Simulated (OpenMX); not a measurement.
## A series of single points on SnSe₂

System: SnSe₂ (P-3m1, 3 atoms in the cell).
Method: Kohn-Sham DFT of a periodic cell, LDA, OpenMX 2013 LDA set, no spin polarisation (OpenMX 3.8.5).

The 7 runs differ only in the geometry, by an even scaling of the cell at fixed fractional positions. The structure derives from an entry of the Crystallography Open Database.

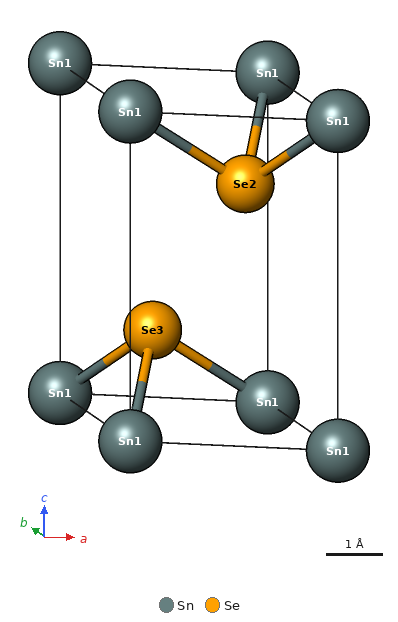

Figure 1. The structure of run 4 (ball-and-stick view of the cell of the calculation, seen slightly off an axis; atoms are numbered from 1 in the order of the input). An atom can appear more than once, as a periodic image.

**Input of run 4**
```
System.CurrrentDirectory             ./
System.Name                          SnSe2
DATA.PATH                            ./DFT_DATA13
level.of.stdout                      1
level.of.fileout                     1
Species.Number                       2
<Definition.of.Atomic.Species
  Sn  Sn7.0-s3p2d2           Sn_CA13
  Se  Se7.0-s3p2d2           Se_CA13
Definition.of.Atomic.Species>

Atoms.Number                         3
Atoms.SpeciesAndCoordinates.Unit     FRAC
<Atoms.SpeciesAndCoordinates
    1  Sn    0.0000000000    0.0000000000    0.0000000000   7.000  7.000
    2  Se    0.6666666667    0.3333333333    0.7510000000   3.000  3.000
    3  Se    0.3333333333    0.6666666667    0.2490000000   3.000  3.000
Atoms.SpeciesAndCoordinates>

Atoms.UnitVectors.Unit               Ang
<Atoms.UnitVectors
     3.8110000000    0.0000000000    0.0000000000
    -1.9055000000    3.3004228138    0.0000000000
     0.0000000000    0.0000000000    6.1360000000
Atoms.UnitVectors>

scf.XcType                           LDA
scf.SpinPolarization                 off
scf.ElectronicTemperature            580.226
scf.energycutoff                     500.0
scf.maxIter                          100
scf.EigenvalueSolver                 band
scf.Kgrid                            9 9 5
scf.Mixing.Type                      rmm-diisk
scf.Init.Mixing.Weight               0.05
scf.Min.Mixing.Weight                0.001
scf.Max.Mixing.Weight                0.3
scf.Mixing.History                   25
scf.Mixing.StartPulay                8
scf.criterion                        1.0e-8
scf.stress.tensor                    on
MD.Type                              nomd
Band.dispersion                      on
Band.Nkpath                          9
<Band.kpath
   17   0.000000  0.000000  0.000000    0.500000  0.000000  0.000000  G M
   10   0.500000  0.000000  0.000000    0.333333  0.333333  0.000000  M K
   20   0.333333  0.333333  0.000000    0.000000  0.000000  0.000000  K G
    9   0.000000  0.000000  0.000000    0.000000  0.000000  0.500000  G A
   17   0.000000  0.000000  0.500000    0.500000  0.000000  0.500000  A L
   10   0.500000  0.000000  0.500000    0.333333  0.333333  0.500000  L H
   20   0.333333  0.333333  0.500000    0.000000  0.000000  0.500000  H A
    9   0.500000  0.000000  0.500000    0.500000  0.000000  0.000000  L M
    9   0.333333  0.333333  0.000000    0.333333  0.333333  0.500000  K H
Band.kpath>
```

Command:
```bash
openmx SnSe2.dat -nt 1 > SnSe2.std
```

Run 2 has the same physical settings and fractional positions; its lattice vectors (Å) are:
```
   3.759494    0.000000    0.000000
  -1.879747    3.255817    0.000000
   0.000000    0.000000    6.053071
```

**Results, with one run withheld**

| run | volume per atom (Å³) | free energy per atom, from the lowest run given (meV) | gap on the mesh (eV) |
| --- | --- | --- | --- |
| 1 | 24.182 | 50.29 | 0.64 |
| 2 | 24.697 | ? | ? |
| 3 | 25.212 | 13.97 | 0.60 |
| 4 | 25.726 | 4.51 | 0.57 |
| 5 | 26.241 | 0.00 | 0.55 |
| 6 | 26.755 | 0.01 | 0.53 |
| 7 | 27.270 | 4.05 | 0.50 |

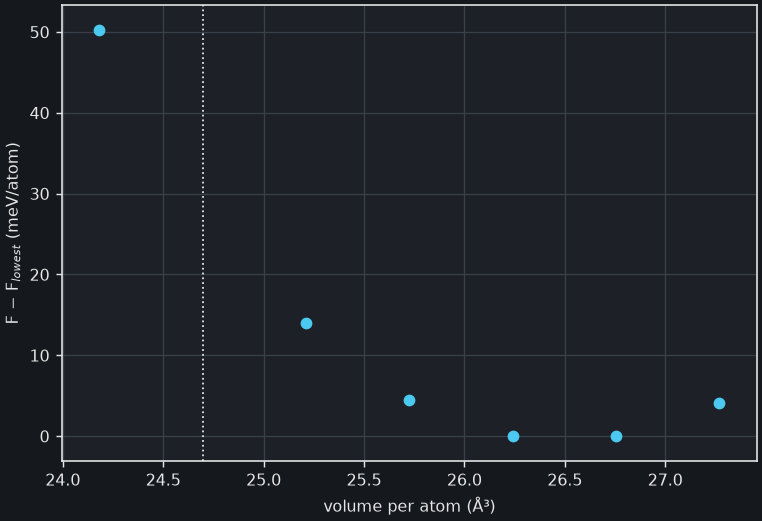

Figure 2. Free energy per atom of the runs given; the dotted line marks run 2.

What should run 2 give?

A cubic polynomial in V^(−2/3) (the Birch–Murnaghan form), fitted to the 6 runs given, misses them by at most 0.01 meV per atom. With x = V^(−2/3) − 0.11434 Å⁻², it reads F = 2.8233 + 3677.6 x + 1.0141e+06 x² + 2.066e+06 x³ (meV per atom). At run 2 it gives 29.03 meV per atom, and the run itself gives 29.01. The fit has its minimum at 26.496 Å³ per atom, where V d²F/dV² gives 68.2 GPa. Cell shape and fractional positions are held, so this is the stiffness under even scaling; the relaxed bulk modulus wasn't computed and can be far lower in a crystal of layers, chains or molecules like this one. The gap on the mesh goes, without turning, from 0.64 eV in run 1 to 0.50 eV in run 7; run 2 has 0.62 eV. These are gaps of this functional on this mesh, which can miss the band edges; they aren't the measured gap.

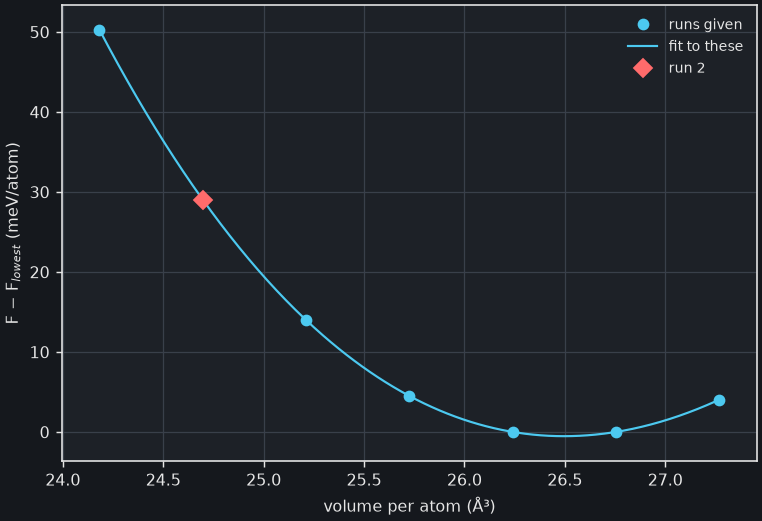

Figure 3. The fit and the withheld run.

**Some lines of the output (run 2)**
```
[...]
  Cell_Volume =    499.990347882781 (Bohr^3)
        Total energy (Hartree) at MD = 1
   kloop=0
   kloop=1
   kloop=202
```

Notes: Points of doubt noted for this run: few d functions beyond semicore. With a small basis of atomic orbitals these values can differ much from converged plane-wave results.

Wall-clock times with 3 atoms in the input: LDA single point (6 runs), 92 s to 1.9 min each; LDA band structure, 1.8 min. They ran on one thread of Arm Neoverse V2. Each time covers all that its run computed. The hosts were shared with other jobs.
